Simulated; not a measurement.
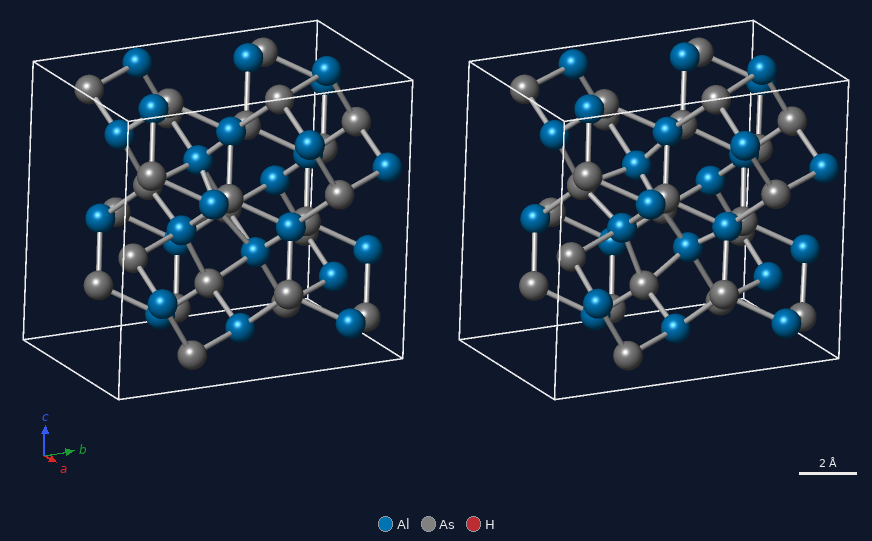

Two geometries of a defect cell of composition Al₂₄As₂₄H (cell charge −1), drawn at one scale. One is the start of a relaxation, the other its converged end. A ball-and-stick model of the cell of the calculation (origin shifted), seen slightly off an axis.

Level of theory: DFT PBE, scalar-relativistic, plane waves, PAW. Set-up: plane-wave cutoff 420 eV; k-point mesh 2 × 2 × 2; occupations gaussian; smearing width 0.01 eV; mesh shifted by (0.5, 0.5, 0.5); no spin polarisation; atoms relaxed in a fixed cell; force threshold 0.025 eV/Å; at most 45 steps.

Q: Which of the two is the end point?

A: The right one is the relaxed one. Case: H interstitial, charge -1, atoms relaxed at the host's cell. After 5 geometry steps the energy has fallen by 0.490 eV per cell of the calculation. Largest force component: 0.92 eV/Å at the start, 0.0053 eV/Å at the end. The largest move is that of the H atom, 0.28 Å along [1 1 1]. By element the largest moves are H 0.28 Å, Al 0.25 Å, As 0.12 Å. The lattice vectors keep their values. Among the contacts that change: Al–H 2.260 → 2.064 Å, Al–As 2.518 → 2.651 Å, Al–As 2.488 → 2.464 Å, Al–As 2.476 → 2.453 Å. Among the angles between lasting bonds that change: Al–As–Al 102.9° → 89.1°, As–Al–As 106.4° → 99.7°, As–Al–As 107.0° → 100.5°.

Limits of the set-up: the cell is charged, on a uniform background, and energies carry no finite-size correction.

The PBE relaxation behind this (49 atoms in its input) needed 3.5 min on 4 threads of AMD EPYC 7R43 (Zen 3), with a peak memory of 3 GiB. Command: `dft run input.yaml --threads 4 --pin off --max-ram 10240MiB --backend cpu --events-out ev --progress --plain --runs-dir out`. The machine was shared, so the time is rough. The program was a development build.
